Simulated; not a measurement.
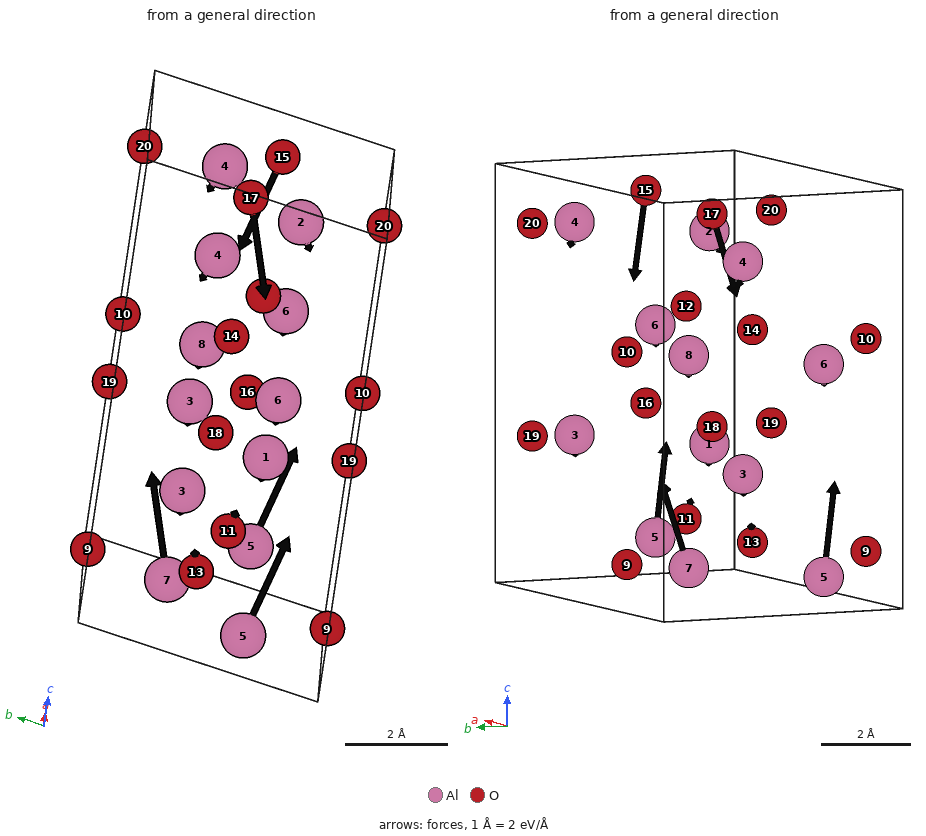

Figure: spheres-only view from two general directions. The lines enclose the simulation cell; boundary atoms appear with their images. The arrows are the computed forces on the atoms.

System: Al$_{2}$O$_{3}$. Theory: DFT r2SCAN, scalar-relativistic, plane waves, PAW. Numerical settings: plane waves up to 500 eV, Brillouin-zone sampling on a 5×5×3 mesh, Gaussian smearing of 0.05 eV, no spin polarisation.

### Is this an equilibrium geometry?

No. The atoms still feel forces of up to about 3.5 eV/Å, far above a usual threshold of 0.01 to 0.03 eV/Å.

### On which atom is the force largest?

Al5, Al7, O15 and O17, about 3.5 eV/Å.

The cell started as a structure listed in the Materials Project. The crystal was then opened or pressed together across a cut. It went into a calculation with the program.

Time and hardware: the r2SCAN single point behind this (20 atoms in its input) took 43 s of wall time on 2 threads of Arm Neoverse V1, with a peak memory of 1.1 GiB. The host was shared with other jobs. The program was a development build.
